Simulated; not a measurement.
Run report: C, geometry relaxation (part 2 of 2)

C (slab, 2 atoms in the cell); DFT PBE+D3(BJ), scalar-relativistic, plane waves, PAW, no spin polarisation; cutoff 420 eV, 21×21×1 k-mesh, Gaussian smearing of 0.1 eV. The structure derives from a Materials Project entry. It belongs to a series of runs on one base structure; here: one layer taken out of the bulk.

Geometry of the input (Å; fractional positions):
```
2.4649  0.0000  0.0000
1.2325  2.1347  0.0000
0.0000  0.0000  26.0015
C  0.1656  0.1656  0.5000
C  0.4990  0.4990  0.5000
```

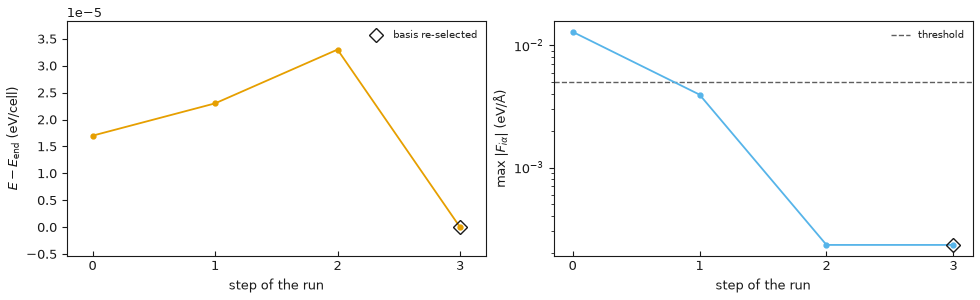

Progress of the relaxation, step by step (the first geometry is step 0 here and step 1 in the log). The energy rises by next to nothing (0.0 meV per cell of the calculation) in 2 geometry steps. The largest force component goes from 0.013 to 0.00023 eV/Å. No atom moves by more than 0.005 Å relative to the cell. A last SCF at the same geometry on a re-selected plane-wave basis shifts the energy by next to nothing (0.0 meV per cell of the calculation).

```
basis re-selected at this cell: Δ(F+E_penalty+E_count) = -3.286e-5 eV, ΔP = +0.001 N/m vs the last step (what re-selecting the basis moved, of the pressure what is left beyond the Pulay correction that the steps carried, after the strain that the cell walked since its last selection, with what the two solves' SCF thresholds leave and, on support functions, any second-order correction that the steps lacked; it is no measure of the basis error at this ecutwfc). This SCF's stress stands 3.05e-3 N/m from its target on what of the cell is left free (relax.cell.stress_2d_tol is 2.00e-2 N/m) and its largest allowed force component is 2.32e-4 eV/Å (relax.f_tol is 5.00e-3 eV/Å): within both
SCF converged after 4 iterations
an eigenvalue changed by more than its tolerance at an iteration that met the thresholds in force, so the SCF went on 1 time: the last check found none over its tolerance
Free energy (F): -502.061733 eV
Harris-Foulkes:  -502.061733 eV  (|F-HF|=2.90e-12)
Internal energy: -502.061221 eV  (E = F + TS)
E sigma→0 (E₀):  -502.061477 eV
Entropy (-TS):   -0.000512 eV (-0.256 meV/atom)
Fermi energy:    -4.243733 eV
--- Per-component energies (eV) ---
  E_band       = -107.162169
  E_kinetic    = 181.658811
  E_local      = -6749.291590  (includes V_loc(G=0)·N_el)
  E_nonlocal   = 54.582184
  E_hartree    = 3269.120707
  E_xc         = -95.928984
  E_vxc        = -118.751923  (∫ρ·V_xc dr)
  E_paw        = -198.682986  (= ΣΔE_a)
  E_vpaw       = -13.601090  (= ΣTr[D̂ρ^β])
  E_aug_tail   = 0.000015  (compensation charges beyond the density's cutoff)
  E_ewald      = 3036.657747
  E_disp       = -0.177125  (pairwise vdW)
  E_smearing   = -0.000512  (= −TS)
  E_closure    = 0.000000  (closes the sum)
  Σ components = -502.061733   (vs F -502.061733, Δ=0.00e0)
--- Forces (eV/Å), atoms counted from 1 ---
  atom   1  C      0.00000772     0.00000446    -0.00023245
  atom   2  C     -0.00000772    -0.00000446     0.00023245
  max |Σ_I F_I| component: 2.71e-20 eV/Å
--- 2D stress c σ (N/m, compression-positive) ---
        0.002985      -0.000039      -0.000000
       -0.000039       0.003031       0.000000
       -0.000000       0.000000       0.000000
  P = ½ c Tr σ = 0.0030 N/m
--- Band table (eV; the first three rows and the last of 121) ---
  k-point 0: bands = ["-23.7696", "-11.8672", "-7.2921", "-7.2921", "-0.9840 (-0.9840°)", "-0.2162 (-0.2247°)", "0.3732", "0.5706"]
  k-point 1: bands = ["-23.7160", "-11.8031", "-7.5124", "-7.4081", "-0.9112 (-0.9113°)", "-0.1424 (-0.1508°)", "0.4477", "0.6449"]
  k-point 2: bands = ["-23.5556", "-11.6113", "-8.1307", "-7.7259", "-0.6931 (-0.6932°)", "0.0789 (0.0706°)", "0.6712", "0.8677"]
  k-point 120: bands = ["-18.4943", "-17.4594", "-10.8577", "-6.5568", "-2.5743", "3.3719", "6.9151", "7.0696"]
  ° read free of the cell's end (the report's vacuum.weakly_bound_levels)
--- Relaxed structure (3 steps of the walk, 3 accepted, 1 SCFs on fresh bases) ---
  F+E_penalty+E_count = -502.06173311 eV   max|allowed force component| = 2.324e-4 eV/Å   (the final SCF, on the basis selected at the relaxed cell)
  cell:  # Å, volume = 136.9017 Å³
    - [2.4656963726798256, -7.760742529384721e-6, 2.2539998016727858e-104]
    - [1.2328554413671513, 2.1353515080656127, 2.81772305418114e-105]
    - [2.3776451526562487e-103, -1.0295428047872635e-103, 26.0015393195]
  atoms:
    - { symbol: C, position: [0.16562348984472014, 0.16562348984472017, 0.5000002658484699] }
    - { symbol: C, position: [0.4989568487552798, 0.49895684875527985, 0.4999997341515302] }
```

## Trajectory as extended XYZ (Å, eV, eV/Å), 4 frames, from step=1 to step=4
```
2
Lattice="2.4649 0.0000 0.0000 1.2325 2.1347 0.0000 0.0000 0.0000 26.0015" Properties=species:S:1:pos:R:3:forces:R:3 step=1 energy=-502.06172
C     0.6124    0.3536   13.0004   -0.0001   0.0000   0.0129
C     1.8449    1.0651   13.0012    0.0001   0.0000  -0.0129
2
Lattice="2.4654 -0.0000 0.0000 1.2327 2.1351 0.0000 0.0000 0.0000 26.0015" Properties=species:S:1:pos:R:3:forces:R:3 step=2 energy=-502.06171
C     0.6125    0.3536   13.0009    0.0000   0.0000  -0.0040
C     1.8452    1.0653   13.0007    0.0000   0.0000   0.0040
2
Lattice="2.4657 -0.0000 0.0000 1.2329 2.1354 0.0000 0.0000 0.0000 26.0015" Properties=species:S:1:pos:R:3:forces:R:3 step=3 energy=-502.06170
C     0.6126    0.3537   13.0008    0.0000   0.0000  -0.0002
C     1.8454    1.0654   13.0008    0.0000   0.0000   0.0002
2
Lattice="2.4657 -0.0000 0.0000 1.2329 2.1354 0.0000 0.0000 0.0000 26.0015" Properties=species:S:1:pos:R:3:forces:R:3 step=4 energy=-502.06173
C     0.6126    0.3537   13.0008    0.0000   0.0000  -0.0002
C     1.8454    1.0654   13.0008    0.0000   0.0000   0.0002
```

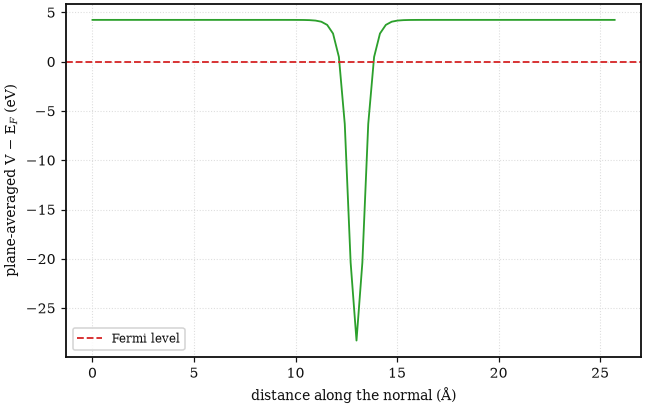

Plane average of the electrostatic potential energy of an electron across the cell, from the Fermi level. The vacuum level lies 4.24 eV above the Fermi level.

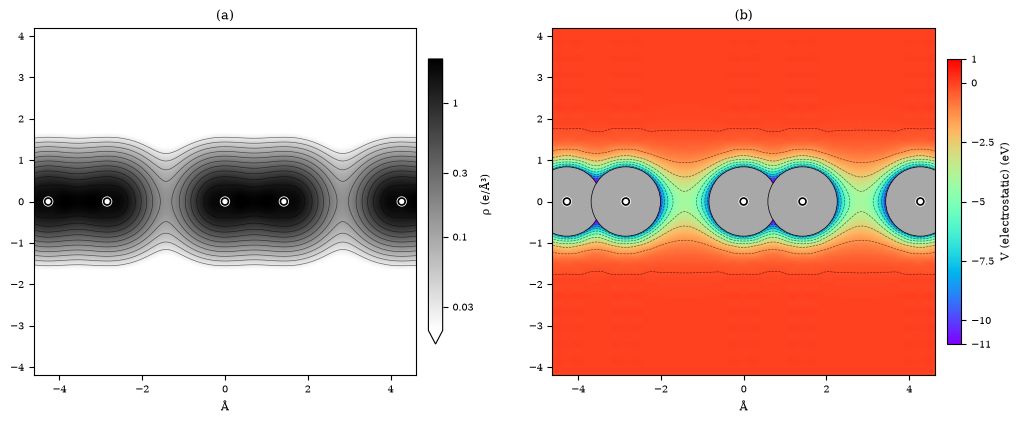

(a) valence charge density (pseudo); (b) electrostatic potential energy of an electron on the (11̄0) plane of the calculation cell, a cut from vacuum to vacuum. Circles mark the nuclei in the plane (C). Grey discs, where drawn, cover atomic cores. The plane passes through C nuclei. C–C (1.42 Å): ρ is about 2 e/Å³ halfway. The density dies away to nearly zero in the vacuum. In a PAW calculation such maps are meaningful between the atoms, not at the nuclei.

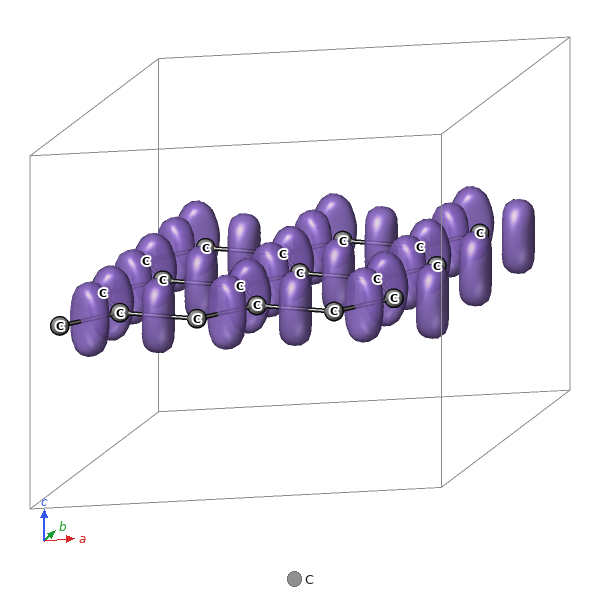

Isosurface of the electron localisation function at 0.8 (purple), seen slightly off an axis. Only the valence region is drawn (cores and ρ < 0.01 e/Å³ removed). Sticks mark near contacts. Counts are for one cell; the picture repeats the cell along the surface.  Values along some short contacts: C–C (1.42 Å): the ELF peaks at about 0.95 between the atoms, which marks a covalent bond.

Run time: a run of the PBE+D3(BJ) cell relaxation behind this (2 atoms in its input) took 28 s (wall time) on one thread (processor not recorded). Launch command: `dft run input.yaml --threads 1 --pin off --max-ram 3072MiB --backend cpu --events-out ev --progress --plain --runs-dir out`. The program was a development build.
